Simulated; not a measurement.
## Run report: AlGa3N4, single-point calculation (part 2 of 2)

Continued. System: AlGa3N4 (P-43m, 64 atoms in the cell). Method: DFT PBE, scalar-relativistic, plane waves, PAW, no spin polarisation; cutoff 420 eV, 2×2×2 k-mesh, Gaussian smearing of 0.05 eV. The structure derives from a Materials Project entry.

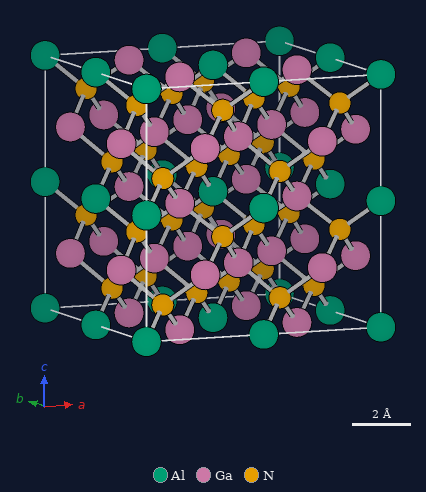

Figure 1. The structure (ball-and-stick view of the cell of the calculation, seen slightly off an axis). An atom can appear more than once, as a periodic image.

Output, continued:
```
  k-point 0: bands = ["-6.6675", "-5.9698", "-5.9698", "-5.9698", "-5.8125", "-5.8125", "-5.8125", "-5.7841", "-5.7566", "-5.7566", ... 77 levels left out ..., "-4.0205", "-4.0205", "-4.0205", "-4.0205", "-4.0113", "-4.0113", "-4.0113", "-3.9738", "-3.9738", "-3.9738", "-3.9713", "-3.9713", "-3.9713", "-3.9711", "-3.9711", "-3.9711", "-3.9711", "-3.9711", "-3.9711", "-3.9554", "-3.9554", "-3.9554", "-3.9463", "-3.9463", "-3.9463", "-3.9388", "-3.9388", "-3.9256", "-3.9256",
      "-3.9256", "-3.9083", "-3.9083", "-3.9083", "-3.8760", "-3.8267", "-3.8267", "-3.8267", "-3.7689", "-3.7689", "-3.7689", "-3.2459", "-3.2459", "-3.2459", "-3.1800", "-3.1800", "-3.1800", "-3.1800", "-3.1800", "-3.1800", "-3.0268", "-3.0268", "-3.0268", "-2.8896", "-2.8896", "-2.8896", "-2.5593", "-2.4902", "-2.4902", "-2.4902", "-2.2686", "-2.2686", "-2.2686", "-2.2686", "-2.2686", "-2.2686", "2.1464", "2.1464", "2.1464", "2.7401",
      "2.9907", "2.9907", "3.6234", "3.6234", "3.6234", "3.7341", "3.7341", "3.7341", "3.7341", "3.7341", "3.7341", "3.7388", "3.8451", "3.8451", "3.8451", "3.9187", "3.9187", "3.9187", "4.4989", "4.4989", "4.4989", "5.2467", "5.2467", "5.2467", "5.2919", "5.2919", "5.2919", "5.6249", "5.6249", "5.6249", "5.6249", "5.6249", "5.6249", "5.7152", "5.7152", "5.7152", "5.9229", "5.9229", "5.9229", "5.9752",
      "5.9752", "5.9752", "5.9752", "5.9752", "5.9752", "5.9906", "5.9906", "5.9906", "6.1673", "6.1673", "6.1673", "6.5478", "6.5478", "6.5478", "6.5639", "6.5639", "6.5639", "7.5289", "7.5289", "7.5289", "7.5289", "7.5289", "7.5289", "7.8198", "7.8198", "7.8198", "7.8198", "7.8198", "7.8198", "7.9907", "7.9907", "7.9907", "8.0249", "8.0249", "8.0249", "8.0531", "8.0531", "8.0531", "8.0531", "8.0531",
      "8.0531", "8.2668", "8.2668", "8.3285", "8.3285", "8.3285", "8.4007", "8.4007", "8.4007", "8.9918", "8.9918", "8.9918", "11.3199", "12.4627", "12.4627", "12.4627", "13.8975", "13.8975", "13.8975", "13.9718", "13.9718", "13.9718", "13.9962", "13.9962", "13.9962", "15.2296", "15.2296", "15.2296", "15.2296", "15.2296", "15.2296", "15.2363", "15.5103", "15.5103", "15.6344", "15.6344", "15.6344", "15.8348", "15.8348", "15.8348",
      "15.8348", "15.8348", "15.8348", "16.3296", "16.3296", "16.3296", "16.3668", "16.3668", "16.3668", "16.7226", "16.7226"]
  k-point 1: bands = ["-6.4296", "-6.4296", "-5.8842", "-5.8842", "-5.8842", "-5.8842", "-5.7707", "-5.7707", "-5.7254", "-5.7254", ... 77 levels left out ..., "-4.0321", "-4.0321", "-4.0321", "-4.0169", "-4.0169", "-4.0169", "-4.0169", "-4.0130", "-4.0130", "-3.9709", "-3.9709", "-3.9677", "-3.9677", "-3.9677", "-3.9677", "-3.9657", "-3.9657", "-3.9657", "-3.9657", "-3.9619", "-3.9619", "-3.9385", "-3.9385", "-3.9365", "-3.9365", "-3.9365", "-3.9365", "-3.9362", "-3.9362",
      "-3.9362", "-3.9362", "-3.9354", "-3.9354", "-3.8959", "-3.8959", "-3.6962", "-3.6962", "-3.6962", "-3.6962", "-3.5701", "-3.5701", "-3.5701", "-3.5701", "-3.1405", "-3.1405", "-3.1094", "-3.1094", "-3.1094", "-3.1094", "-3.0515", "-3.0515", "-2.7352", "-2.7352", "-2.5643", "-2.5643", "-2.5643", "-2.5643", "-2.4730", "-2.4730", "-2.4730", "-2.4730", "-2.3783", "-2.3783", "-2.3783", "-2.3783", "2.7775", "2.7775", "2.7775", "2.7775",
      "2.8389", "2.8389", "3.2408", "3.2408", "3.3810", "3.3810", "3.4817", "3.4817", "3.4817", "3.4817", "3.5137", "3.5137", "3.6949", "3.6949", "3.6949", "3.6949", "4.2097", "4.2097", "4.7093", "4.7093", "4.7093", "4.7093", "5.0493", "5.0493", "5.0493", "5.0493", "5.2575", "5.2575", "5.2575", "5.2575", "5.3841", "5.3841", "5.3841", "5.3841", "5.9488", "5.9488", "6.0469", "6.0469", "6.0469", "6.0469",
      "6.1095", "6.1095", "6.8604", "6.8604", "6.8604", "6.8604", "6.9294", "6.9294", "6.9294", "6.9294", "6.9879", "6.9879", "6.9879", "6.9879", "7.0925", "7.0925", "7.0925", "7.0925", "7.1352", "7.1352", "7.1811", "7.1811", "7.1811", "7.1811", "7.2081", "7.2081", "7.2081", "7.2081", "7.3018", "7.3018", "7.6809", "7.6809", "8.0097", "8.0097", "8.0097", "8.0097", "8.0866", "8.0866", "8.0866", "8.0866",
      "8.1187", "8.1187", "8.2071", "8.2071", "8.2071", "8.2071", "8.3905", "8.3905", "8.5928", "8.5928", "8.5928", "8.5928", "12.6691", "12.6691", "13.1212", "13.1212", "13.6592", "13.6592", "13.6592", "13.6592", "14.5965", "14.5965", "14.5965", "14.5965", "14.7120", "14.7120", "14.7120", "14.7120", "14.8147", "14.8147", "14.8477", "14.8477", "14.8477", "14.8477", "15.5474", "15.5474", "15.5474", "15.5474", "15.5596", "15.5596",
      "15.5596", "15.5596", "15.8034", "15.8034", "15.9403", "15.9404", "16.4872", "16.4872", "16.8669", "16.8669", "16.8669"]
  k-point 2: bands = ["-6.2320", "-6.2320", "-6.2320", "-6.2320", "-5.8339", "-5.8339", "-5.8339", "-5.8339", "-5.6741", "-5.6741", ... 77 levels left out ..., "-4.0266", "-4.0157", "-4.0157", "-4.0157", "-4.0157", "-4.0096", "-4.0096", "-4.0096", "-4.0096", "-3.9965", "-3.9965", "-3.9965", "-3.9965", "-3.9782", "-3.9782", "-3.9782", "-3.9782", "-3.9708", "-3.9708", "-3.9708", "-3.9708", "-3.9491", "-3.9491", "-3.9491", "-3.9491", "-3.9447", "-3.9447", "-3.9447", "-3.9447",
      "-3.9193", "-3.9193", "-3.9193", "-3.9193", "-3.9068", "-3.9068", "-3.9068", "-3.9068", "-3.5637", "-3.5637", "-3.5637", "-3.5637", "-3.3974", "-3.3974", "-3.3974", "-3.3974", "-2.9062", "-2.9062", "-2.9062", "-2.9062", "-2.8222", "-2.8222", "-2.8222", "-2.8222", "-2.6962", "-2.6962", "-2.6962", "-2.6962", "-2.5382", "-2.5382", "-2.5382", "-2.5382", "-2.3675", "-2.3675", "-2.3675", "-2.3675", "2.7914", "2.7914", "2.7914", "2.7914",
      "3.0231", "3.0231", "3.0231", "3.0231", "3.4697", "3.4697", "3.4697", "3.4697", "3.6728", "3.6728", "3.6728", "3.6728", "3.8291", "3.8291", "3.8291", "3.8291", "4.1827", "4.1827", "4.1827", "4.1827", "4.1995", "4.1995", "4.1995", "4.1995", "4.9158", "4.9158", "4.9158", "4.9158", "6.1787", "6.1787", "6.1787", "6.1787", "6.2310", "6.2310", "6.2310", "6.2310", "6.2492", "6.2492", "6.2492", "6.2492",
      "6.2691", "6.2691", "6.2691", "6.2691", "6.4823", "6.4823", "6.4823", "6.4823", "6.8081", "6.8081", "6.8081", "6.8081", "6.8355", "6.8355", "6.8355", "6.8355", "7.0684", "7.0684", "7.0684", "7.0684", "7.3626", "7.3626", "7.3626", "7.3626", "7.4177", "7.4177", "7.4177", "7.4177", "7.7885", "7.7885", "7.7885", "7.7885", "7.8111", "7.8111", "7.8111", "7.8111", "7.9168", "7.9168", "7.9168", "7.9168",
      "8.0555", "8.0555", "8.0555", "8.0555", "8.0939", "8.0939", "8.0939", "8.0939", "8.8647", "8.8647", "8.8647", "8.8647", "13.4062", "13.4062", "13.4062", "13.4062", "14.0945", "14.0945", "14.0945", "14.0945", "14.1298", "14.1298", "14.1298", "14.1298", "14.2479", "14.2479", "14.2479", "14.2479", "14.4845", "14.4845", "14.4845", "14.4845", "14.6747", "14.6747", "14.6747", "14.6747", "15.9044", "15.9044", "15.9044", "15.9044",
      "15.9734", "15.9734", "15.9734", "15.9734", "16.0421", "16.0421", "16.0422", "16.0422", "16.5565", "16.5565", "16.5565"]
  k-point 3: bands = ["-6.0785", "-6.0785", "-6.0785", "-6.0785", "-6.0785", "-6.0785", "-6.0785", "-6.0785", "-5.5638", "-5.5638", ... 77 levels left out ..., "-4.0174", "-4.0174", "-4.0174", "-4.0174", "-4.0174", "-4.0174", "-4.0174", "-4.0174", "-4.0174", "-3.9667", "-3.9667", "-3.9667", "-3.9667", "-3.9667", "-3.9667", "-3.9667", "-3.9667", "-3.9667", "-3.9667", "-3.9667", "-3.9667", "-3.9667", "-3.9667", "-3.9667", "-3.9667", "-3.9373", "-3.9373", "-3.9373", "-3.9373",
      "-3.9373", "-3.9373", "-3.9373", "-3.9373", "-3.9011", "-3.9011", "-3.9011", "-3.9011", "-3.9011", "-3.9011", "-3.9011", "-3.9011", "-2.8039", "-2.8039", "-2.8039", "-2.8039", "-2.8039", "-2.8039", "-2.8039", "-2.8039", "-2.8039", "-2.8039", "-2.8039", "-2.8039", "-2.8039", "-2.8039", "-2.8039", "-2.8039", "-2.6311", "-2.6311", "-2.6311", "-2.6311", "-2.6311", "-2.6311", "-2.6311", "-2.6311", "3.2129", "3.2129", "3.2129", "3.2129",
      "3.2129", "3.2129", "3.2129", "3.2129", "3.2129", "3.2129", "3.2129", "3.2129", "3.2129", "3.2129", "3.2129", "3.2129", "3.7059", "3.7059", "3.7059", "3.7059", "3.7059", "3.7059", "3.7059", "3.7059", "5.3073", "5.3073", "5.3073", "5.3073", "5.3073", "5.3073", "5.3073", "5.3073", "6.0632", "6.0632", "6.0632", "6.0632", "6.0632", "6.0632", "6.0632", "6.0632", "6.0632", "6.0632", "6.0632", "6.0632",
      "6.0632", "6.0632", "6.0632", "6.0632", "6.2561", "6.2561", "6.2561", "6.2561", "6.2561", "6.2561", "6.2561", "6.2561", "7.2735", "7.2735", "7.2735", "7.2735", "7.2735", "7.2735", "7.2735", "7.2735", "7.2735", "7.2735", "7.2735", "7.2735", "7.2735", "7.2735", "7.2735", "7.2735", "7.3732", "7.3732", "7.3732", "7.3732", "7.3732", "7.3732", "7.3732", "7.3732", "8.5815", "8.5815", "8.5815", "8.5815",
      "8.5815", "8.5815", "8.5815", "8.5815", "8.5815", "8.5815", "8.5815", "8.5815", "8.5815", "8.5815", "8.5815", "8.5815", "13.6021", "13.6021", "13.6021", "13.6021", "13.6021", "13.6021", "13.6021", "13.6021", "14.5103", "14.5103", "14.5103", "14.5103", "14.5103", "14.5103", "14.5103", "14.5103", "14.5103", "14.5103", "14.5103", "14.5103", "14.5103", "14.5103", "14.5103", "14.5103", "14.7067", "14.7067", "14.7067", "14.7067",
      "14.7067", "14.7067", "14.7067", "14.7067", "16.8774", "16.8774", "16.8774", "16.8774", "16.8774", "16.8774", "16.8774"]
```

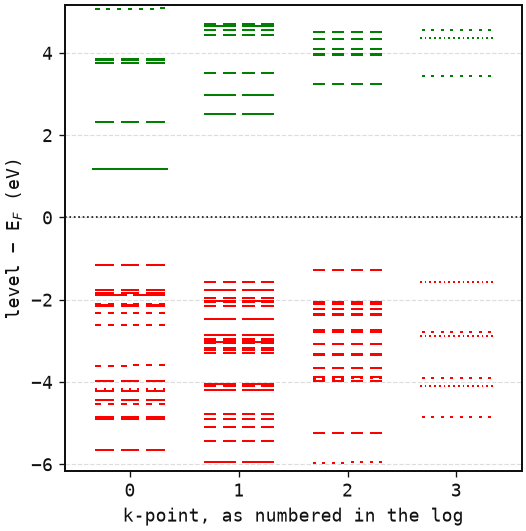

Figure 2. Kohn–Sham levels near the Fermi level (dotted) at the few k-points that the log prints; levels within 0.02 eV of each other stand side by side. Among these points the highest filled and lowest empty levels are 2.33 eV apart, which is the gap on the mesh.

Key numbers:

| quantity | value |
| --- | --- |
| outcome | converged |
| space group (tolerance 0.01 Å) | P-43m (215) |
| electrons treated | 496 |
| free energy | −107423.0490 eV |
| Fermi energy | 10.156 eV |
| gap on the k-point mesh | 2.33 eV |
| largest force (length of the vector) | 0.006 eV/Å |
| wall time | 8 s (CPU time 61 s) |
| peak memory | 4.2 GiB |

Hardware: 8 threads of Arm Neoverse V2. The host was shared with other jobs. The program was a development build.
